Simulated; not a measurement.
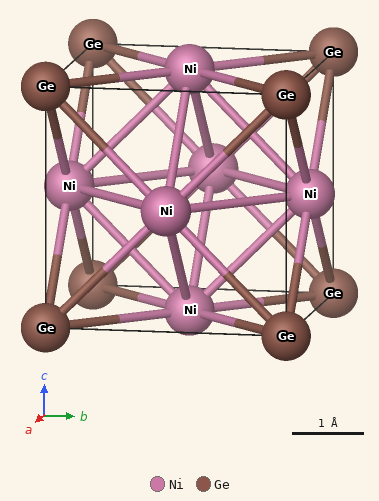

Phonons of crystalline Ni3Ge, at the zone centre. A ball-and-stick model of the cell of the calculation, seen slightly off an axis.

Theory: DFT LDA, scalar-relativistic, plane waves, PAW. Set-up: plane-wave cutoff 420 eV; k-point mesh 12 × 12 × 12; occupations fermi dirac; smearing width 0.15 eV; no spin polarisation.

The frequencies depend somewhat on the k-mesh and the smearing.

**Which optical modes does it have, at what frequencies, and is it stable there?**

The calculation's cell holds 4 atoms, so there are 9 optical modes, in 3 levels. The optical modes span 2T₁u + T₂u. No level is unstable.

```json
{"level": "1", "symmetry": "T₁u", "frequency (cm⁻¹)": "175", "activity": "infrared-active"}
{"level": "2", "symmetry": "T₂u", "frequency (cm⁻¹)": "199", "activity": "silent"}
{"level": "3", "symmetry": "T₁u", "frequency (cm⁻¹)": "305", "activity": "infrared-active"}
```

In this calculation the crystal has no gap, so free carriers would screen its infrared response.

The modes drawn as arrows (one member of each degenerate set):

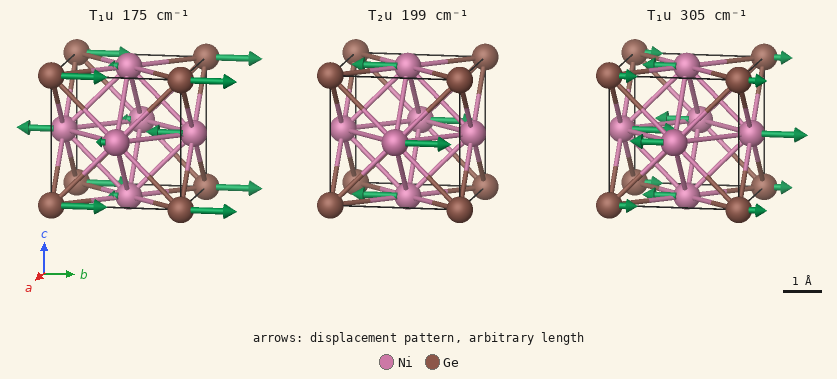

Limits of the set-up: an element that often carries a moment was run without spin polarisation.

Time and hardware: the LDA phonon run behind this needed 17 min of wall time on 4 threads of virtual AMD Turin (Zen 5), with a peak memory of 7.1 GiB. Command: `dft run input.yaml --threads 4 --pin off --max-ram 12288MiB --backend cpu --events-out ev --progress --plain --runs-dir out`. The host was shared, and the program was a development build.
